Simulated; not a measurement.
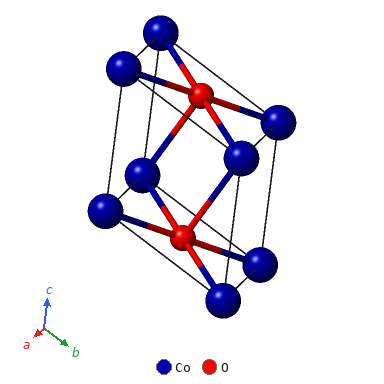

System: CoO, space group I4/mmm (No. 139). The picture shows the cell.

The given structure:
```
CELL_PARAMETERS angstrom
-1.50800 1.50800 2.10725
1.50800 -1.50800 2.10725
1.50800 1.50800 -2.10725
ATOMIC_POSITIONS crystal
Co 0.00000 0.00000 0.00000
O 0.50000 0.50000 0.00000
```

Calculation: several magnetic starts of one crystal ranked with cell and atoms relaxed in each order, signs over the magnetic atoms (u up, d down), a propagation vector with a half doubling the cell with reversed moments; plane-wave DFT of a periodic cell. Level: r2SCAN.

cell charge 0 e; exact exchange fraction 0; potentials PAW default; wave cutoff 500 eV; k mesh 16x16x16; occupation rule Gaussian; occupation width 0.02 eV.

The k mesh is that of the cell as given; doubled cells use half as many points along the doubled vectors; key: 1 = non-magnetic; 2 = ferromagnetic; 3 = antiferromagnetic doubled q=(0 0 1/2).

What does the calculation give for the energy above the lowest of each magnetic start?

Among these starts the lowest is no. 3; the next, no. 2, is 49 meV/atom higher. In rising order: no. 3 (0), no. 2 (49), no. 1 (391), in meV/atom. The largest site moment, in μB, is 0.000 for no. 1, 2.604 for no. 2 and 2.503 for no. 3. The final order is non-magnetic for no. 1, ferromagnetic for no. 2 and antiferromagnetic for no. 3.

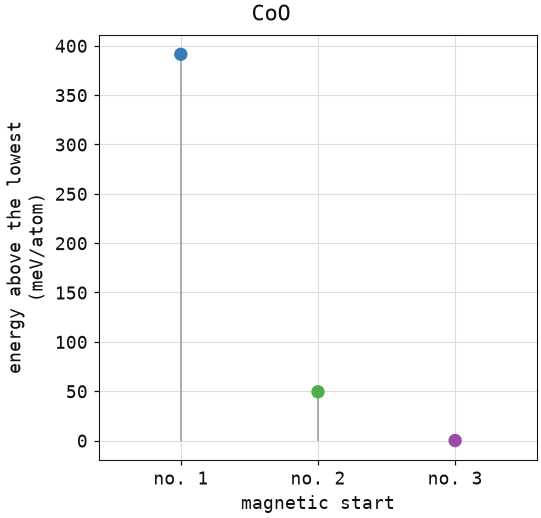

Limits of the calculation: the state may not be the lowest.

Timing: 3 timed runs behind this (r2SCAN cell relaxation; inputs of 2 to 4 atoms) needed 35 s to 3.1 min of wall time each, on one thread of AMD EPYC 9R45 (Zen 5). Launch command: `dft run input.yaml --threads 1 --pin off --max-ram 2560MiB --backend cpu --events-out ev --progress --plain --runs-dir out`. The hosts were shared, so the times are rough. The program was a development build.
